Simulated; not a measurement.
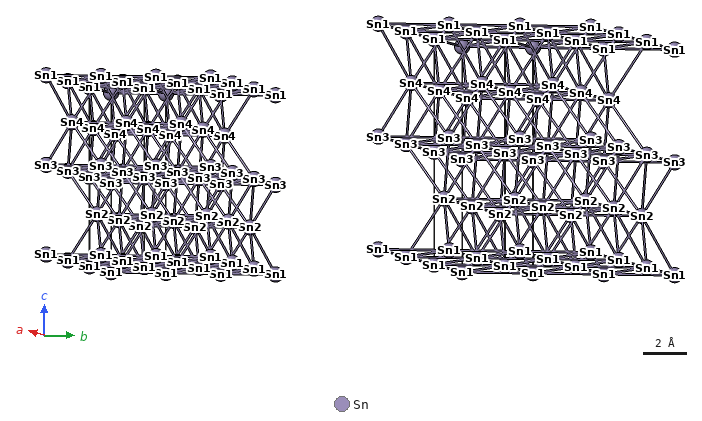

Two geometries of crystalline Sn (a generated structure, set up in P6_3/mmc) (coarse preliminary run), drawn at one scale. One is the start of a relaxation, the other its converged end. The picture is a ball-and-stick view of the cell of the calculation, repeated 3 × 3 × 1 with one cell outlined, seen from a free direction.

All numbers below come from an electronic-structure code, DFT PBEsol, scalar-relativistic, plane waves, PAW. Set-up: plane-wave cutoff 420 eV; k-point mesh 12 × 12 × 4; occupations gaussian; smearing width 0.1 eV; no spin polarisation; cell and atoms relaxed; force threshold 0.05 eV/Å; at most 60 steps.

Which one is relaxed?

The right one is the relaxed one. Case: Cu → Sn on all its sites, cell and atoms relaxed. The energy falls by 20.434 eV per cell of the calculation in 10 accepted moves (12 points after the start). All forces vanish by symmetry, so only the cell relaxes. The pressure goes from 241.90 to −0.15 GPa. At 2 points the geometry stayed and the basis and grid were re-selected for the new cell (energy shift of 0.513 eV per cell of the calculation at most each time). The atoms keep their places relative to the cell (all moves are under 0.005 Å). The volume changes by +110.3 %, with a = b 2.609 → 3.373 Å (+29.3 %), c 8.528 → 10.732 Å (+25.9 %). Among the contacts that change: Sn1–Sn1 2.609 → 3.373 Å, Sn1–Sn2 2.610 → 3.315 Å. The space group stays P6_3/mmc (No. 194).

The PBEsol cell relaxation behind this (4 atoms in its input) took 1.7 min on one thread of Intel Xeon Platinum 8259CL (Skylake/Cascade Lake), with a peak memory of 0.48 GiB. Command: `dft run input.yaml --threads 1 --pin off --max-ram 2560MiB --backend cpu --events-out ev --progress --plain --runs-dir out`. The host was shared, so the time is rough. The program was a development build.
